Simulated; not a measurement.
Consider Ta14Mo (cell with a defect).

Input

```
crystal:
  lattice:
    - [6.6381247865, 0.0, 0.0]
    - [0.0, 6.6381247865, 0.0]
    - [0.0, 0.0, 6.6381247865]
  atoms:
    - { symbol: Mo, position: [0.25, 0.25, 0.25] }
    - { symbol: Ta, position: [0.5, 0.0, 0.0] }
    - { symbol: Ta, position: [0.0, 0.5, 0.0] }
    - { symbol: Ta, position: [0.0, 0.0, 0.5] }
    - { symbol: Ta, position: [0.5, 0.5, 0.0] }
    - { symbol: Ta, position: [0.5, 0.0, 0.5] }
    - { symbol: Ta, position: [0.75, 0.25, 0.25] }
    - { symbol: Ta, position: [0.0, 0.5, 0.5] }
    - { symbol: Ta, position: [0.25, 0.75, 0.25] }
    - { symbol: Ta, position: [0.25, 0.25, 0.75] }
    - { symbol: Ta, position: [0.5, 0.5, 0.5] }
    - { symbol: Ta, position: [0.75, 0.75, 0.25] }
    - { symbol: Ta, position: [0.75, 0.25, 0.75] }
    - { symbol: Ta, position: [0.25, 0.75, 0.75] }
    - { symbol: Ta, position: [0.75, 0.75, 0.75] }
basis:
  ecutwfc: 420
  xc_grid: 2
kpoints:
  mp_grid: { grid: [4, 4, 4], shift: [0.5, 0.5, 0.5] }
hamiltonian:
  xc: pbe
scf:
  occupations: { method: gaussian, width: 0.1 }
output:
  forces: true
  stress: false
  eigenvalues: true
  write_density: true
  write_potential: true
  elf: true
  volumetric_format: npy
relax:
  adjacent_minimum: "off"
  f_tol: 0.02
  max_steps: 60
```

Run with:

```sh
dft run input.yaml --threads 4 --pin off --max-ram 10240MiB --backend cpu --events-out ev --progress --plain --runs-dir out
```

The fields are those of the run's last geometry, not of the input's.

Computed without spin polarisation.

These are results of DFT PBE, scalar-relativistic, plane waves, PAW, not measurements.

Question: What can the converged valence pseudo-density and electron localisation function tell about the bonding?

Answer: Ta–Mo (2.78 Å): ρ at the midpoint is about 0.35 e/Å³; the ELF is about 0.35 at the midpoint.
Ta–Ta (2.85 Å): ρ at the midpoint is about 0.31 e/Å³; the ELF is about 0.30 at the midpoint.
Ta–Mo (2.83 Å): ρ is about 0.33 e/Å³ halfway; the ELF is about 0.35 at the midpoint.
Ta–Ta (2.90 Å): the density is about 0.3 e/Å³ at the midpoint; the ELF is about 0.35 at the midpoint.

Question: Metal or insulator at this level of theory?

Answer: It has no gap at the Fermi level at this level of theory.

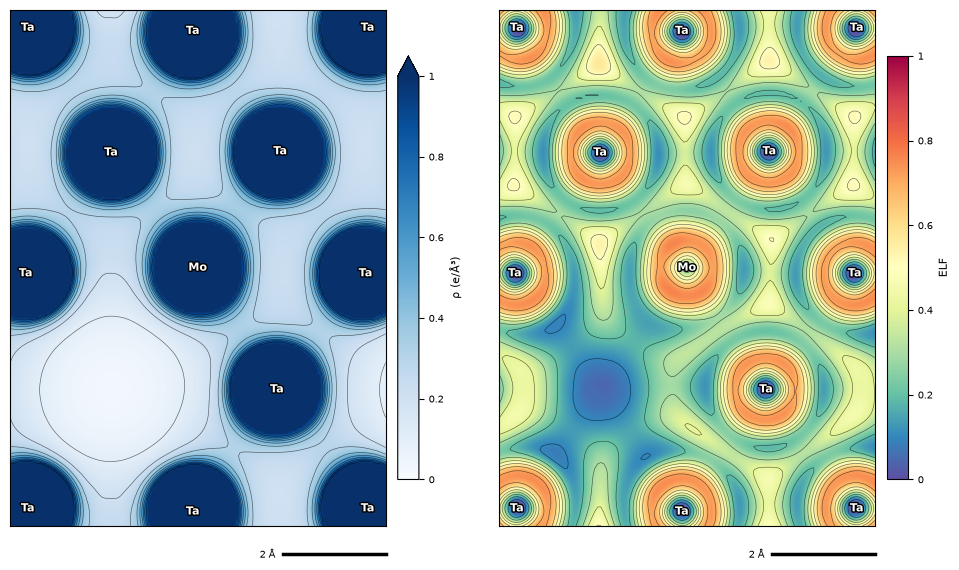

Computed valence pseudo-density and electron localisation function on the (101̄) plane of the calculation cell, in this order. 

The density is the valence pseudo-density of a PAW calculation; it isn't the true density close to the nuclei.

The PBE relaxation behind this (15 atoms in its input) needed 85 s of wall time on 4 threads of Arm Neoverse V2, with a peak memory of 1 GiB. The host was shared with other jobs. The program was a development build.
